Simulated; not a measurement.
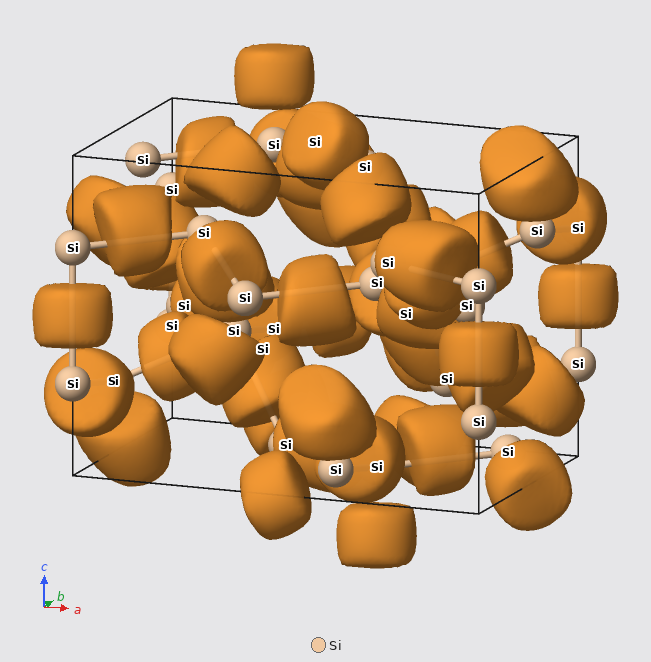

The picture shows: Si. Isosurface of the electron localisation function at 0.7 (orange), seen slightly off an axis. Core shells and regions of very low density are left out. Sticks mark near contacts.

Space group R-3; a cell that goes back to a database of computed crystals (as listed there, or changed since), not necessarily the ambient phase; the program warned that the cutoff is below the recommended one.

Method: DFT r2SCAN, scalar-relativistic, plane waves, PAW.

In a PAW calculation such maps are meaningful between the atoms, not at the nuclei.

Q: Identify the bonds, lone pairs and shells in this picture.

A: The surface consists of 48 regions between bonded Si–Si atoms, counted in one cell of 24 atoms. Regions shared between cells count once.

Values along some short contacts:
Si–Si (2.34 Å): the ELF peaks at about 0.95 between the atoms. Si–Si (2.39 Å): the ELF peaks at about 0.95 between the atoms.

Q: Does the calculation give a band gap?

A: It is gapless in this calculation (a metal or semimetal).

Timing: the r2SCAN cell relaxation behind this (8 atoms in its input) took 41 s (wall time) on 4 threads of Intel Xeon Platinum 8488C (Sapphire Rapids), with a peak memory of 1 GiB. The host was shared, and the program was a development build.
